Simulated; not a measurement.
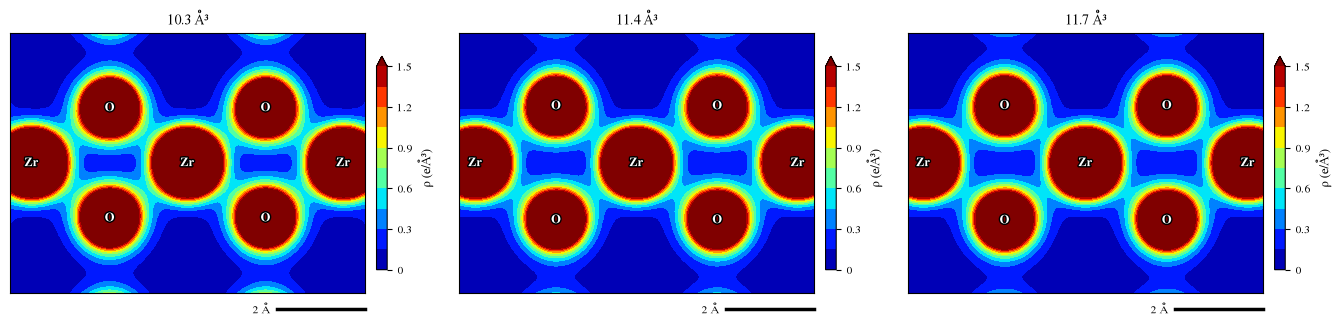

ZrO2. The valence charge density (pseudo) of cells scaled evenly to different volumes (given per atom above each panel), on the (11̄0) plane of each (indices in the axes of the cell below), at one length scale and on one colour scale.

A structure from a database of computed crystals, not necessarily the ambient phase.

These are results of Kohn-Sham DFT of a periodic cell, PBE with D4, built-in PAW, not measurements.

In a PAW calculation such maps are meaningful between the atoms, not at the nuclei.

The largest cell:

```yaml
crystal:
  lattice:
    - [0.00000, 2.59499, 2.59499]
    - [2.59499, 0.00000, 2.59499]
    - [2.59499, 2.59499, 0.00000]
  atoms:
    - { symbol: Zr, position: [0.00000, 0.00000, 0.00000] }
    - { symbol: O, position: [0.75000, 0.75000, 0.75000] }
    - { symbol: O, position: [0.25000, 0.25000, 0.25000] }
```

| volume (Å³/atom) | Zr–O contact in the plane (Å) | ρ at its midpoint (e/Å³) | pressure (GPa) | gap on the mesh (eV) | 
| --- | --- | --- | --- | --- |
| 10.33 | 2.159 | 0.585 | 16.9 | 3.58 | 
| 11.21 | 2.219 | ? | ? | ? | 
| 11.43 | 2.233 | 0.494 | −8.8 | 3.30 | 
| 11.65 | 2.247 | 0.479 | −12.6 | 3.24 | 

Question: Estimate the missing row, and compare with the calculation.

Answer: Over the known rows ln ρ falls by 2.28 per Å of Zr–O distance (a least-squares line), which gives 0.510 e/Å³ at 2.219 Å; the calculation gives 0.511 e/Å³. For the pressure, a straight line in volume between the neighbouring rows gives −3.7 GPa; the calculation gives −4.7, lower because pressure rises ever faster on compression. For the gap on the mesh, a straight line in volume between the neighbouring rows gives 3.36 eV; the calculation gives 3.35.

Timing: 4 timed runs behind this (PBE+D4 single point; inputs of 3 atoms) took 1.2 to 1.6 s of wall time each, on 2 threads of Arm Neoverse V1. Launch command: `dft run input.yaml --threads 2 --pin off --max-ram 5120MiB --backend cpu --events-out ev --progress --plain --runs-dir out`. The hosts were shared with other jobs. The program was a development build.
